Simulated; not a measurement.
```yaml
crystal:
  lattice:
    - [5.95393, 0.00000, 0.00000]
    - [0.00000, 5.95393, 0.00000]
    - [0.00000, 0.00000, 8.42788]
  atoms:
    - { symbol: Ba, position: [0.00000, 0.50000, 0.25000] }
    - { symbol: Ba, position: [0.50000, 0.00000, 0.75000] }
    - { symbol: Ba, position: [0.50000, 0.00000, 0.25000] }
    - { symbol: Ba, position: [0.00000, 0.50000, 0.75000] }
    - { symbol: Zr, position: [0.00000, 0.00000, 0.00000] }
    - { symbol: Zr, position: [0.50000, 0.50000, 0.50000] }
    - { symbol: Zr, position: [0.00000, 0.00000, 0.50000] }
    - { symbol: Zr, position: [0.50000, 0.50000, 0.00000] }
    - { symbol: O, position: [0.00000, 0.00000, 0.75000] }
    - { symbol: O, position: [0.50000, 0.50000, 0.25000] }
    - { symbol: O, position: [0.00000, 0.00000, 0.25000] }
    - { symbol: O, position: [0.50000, 0.50000, 0.75000] }
    - { symbol: O, position: [0.73937, 0.23937, 0.00000] }
    - { symbol: O, position: [0.23937, 0.73937, 0.50000] }
    - { symbol: O, position: [0.26063, 0.76063, 0.00000] }
    - { symbol: O, position: [0.76063, 0.26063, 0.50000] }
    - { symbol: O, position: [0.26063, 0.23937, 0.50000] }
    - { symbol: O, position: [0.76063, 0.73937, 0.00000] }
    - { symbol: O, position: [0.23937, 0.26063, 0.00000] }
    - { symbol: O, position: [0.73937, 0.76063, 0.50000] }
```

Space group I4/mcm; the calculation finds a residual pressure of about −3 GPa at this fixed cell. The cell comes from a database of computed structures, not from a measurement.

Method: DFT PBEsol, scalar-relativistic, plane waves, PAW.

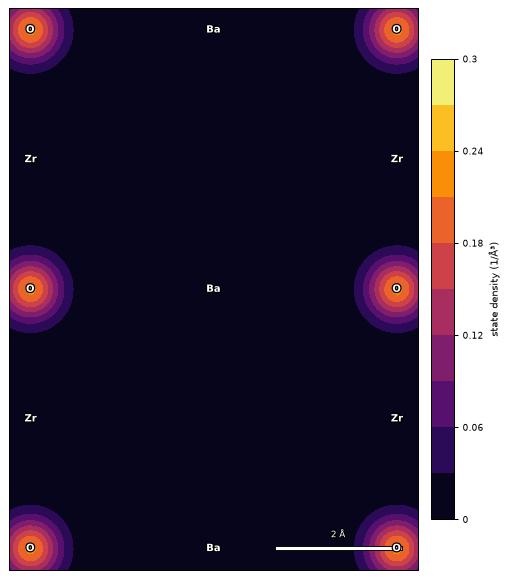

BaZrO3. Density of the Kohn–Sham states from −16.4 to −15.0 eV about the valence-band maximum (a separate group of bands (semicore or deep states)), scaled to one electron a cell: a map on the (010) plane of the conventional cell.

In a PAW calculation such maps are meaningful between the atoms, not at the nuclei.

**Which atoms and orbitals make up these states?**

Projected on a minimal set of atomic orbitals (Löwdin), they are O 2s (80 %).
In space (atomic cells sized by Bader volumes) the density divides as O about 90 %, Zr little and Ba little.
It nearly vanishes midway along the shortest Ba–O contact.
The group holds 12 electrons when full, in the cell of the calculation (10 atoms).
Little of the density lies between the atoms' surroundings.

Run time: 17 s on 2 threads of Arm Neoverse N1, on a shared host, peak memory 0.53 GiB.
